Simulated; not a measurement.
The input:

```
crystal:
  lattice:
    - [8.5345418624, 0.0, 0.0]
    - [-2.8448472875, 8.0464432336, 0.0]
    - [0.0, 0.0, 20.6456161669]
  atoms:
    - { symbol: Ta, position: [0.1666666667, 0.1666666667, 0.3874914624] }
    - { symbol: Ta, position: [0.1666666667, 0.5, 0.3874914624] }
    - { symbol: Ta, position: [0.1666666667, 0.8333333333, 0.3874914624] }
    - { symbol: Ta, position: [0.5, 0.1666666667, 0.3874914624] }
    - { symbol: Ta, position: [0.5, 0.5, 0.3874914624] }
    - { symbol: Ta, position: [0.5, 0.8333333333, 0.3874914624] }
    - { symbol: Ta, position: [0.8333333333, 0.1666666667, 0.3874914624] }
    - { symbol: Ta, position: [0.8333333333, 0.5, 0.3874914624] }
    - { symbol: Ta, position: [0.8333333333, 0.8333333333, 0.3874914624] }
    - { symbol: Ta, position: [0.3333333333, 0.3333333333, 0.5] }
    - { symbol: Ta, position: [0.3333333333, 0.6666666667, 0.5] }
    - { symbol: Ta, position: [0.3333333333, 0.0, 0.5] }
    - { symbol: Ta, position: [0.6666666667, 0.3333333333, 0.5] }
    - { symbol: Ta, position: [0.6666666667, 0.6666666667, 0.5] }
    - { symbol: Ta, position: [0.6666666667, 0.0, 0.5] }
    - { symbol: Ta, position: [0.0, 0.3333333333, 0.5] }
    - { symbol: Ta, position: [0.0, 0.6666666667, 0.5] }
    - { symbol: Ta, position: [0.0, 0.0, 0.5] }
    - { symbol: Ta, position: [0.5, 0.5, 0.6125085376] }
    - { symbol: Ta, position: [0.5, 0.8333333333, 0.6125085376] }
    - { symbol: Ta, position: [0.5, 0.1666666667, 0.6125085376] }
    - { symbol: Ta, position: [0.8333333333, 0.5, 0.6125085376] }
    - { symbol: Ta, position: [0.8333333333, 0.8333333333, 0.6125085376] }
    - { symbol: Ta, position: [0.8333333333, 0.1666666667, 0.6125085376] }
    - { symbol: Ta, position: [0.1666666667, 0.5, 0.6125085376] }
    - { symbol: Ta, position: [0.1666666667, 0.8333333333, 0.6125085376] }
    - { symbol: Ta, position: [0.1666666667, 0.1666666667, 0.6125085376] }
basis:
  ecutwfc: 420
kpoints:
  mp_grid: { grid: [3, 3, 1] }
hamiltonian:
  xc: pbe
  dispersion: d3bj
scf:
  occupations: { method: gaussian, width: 0.1 }
output:
  forces: true
  eigenvalues: true
  write_density: true
  write_potential: true
  elf: true
  volumetric_format: npy
relax:
  adjacent_minimum: "off"
  f_tol: 0.03
  max_steps: 70
  constraints: [{ sites: [0, 1, 2, 3, 4, 5, 6, 7, 8] }]
efield:
  axis: 3
  dipole_correction: true
  ramp_width: 0.04
```

Launched with:
```bash
dft run input.yaml --threads 8 --pin off --max-ram 20480MiB --backend cpu --events-out ev --progress --plain --runs-dir out
```

What does the potential across the slab give for the work function?

The work function is 4.83 eV on the top face and 4.84 eV on the bottom face. The two vacuum levels nearly agree, so the slab has next to no dipole along its normal. The outermost atoms are 4.6 Å apart, which leaves 16.1 Å of vacuum in a cell 20.6 Å high.

Spin-orbit coupling is left out, which matters for Ta.

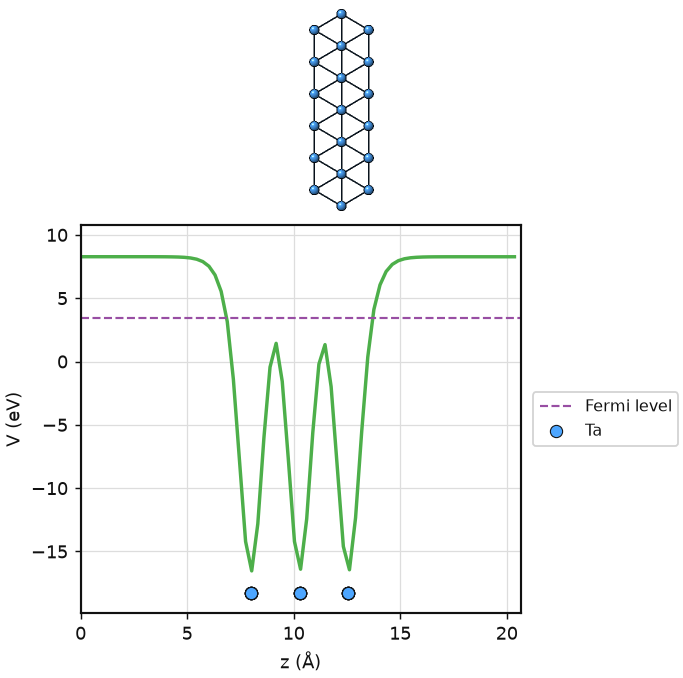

Plane-averaged electrostatic potential energy of an electron across the slab; circles at the bottom mark the heights of the atoms (positions after relaxation). The structure is drawn too.

A run of the PBE+D3(BJ) relaxation behind this (27 atoms in its input) took 24 s (wall time) on 8 threads of AMD EPYC 9R45 (Zen 5), with a peak memory of 4.8 GiB. The host was shared, so the time is rough. The program was a development build.
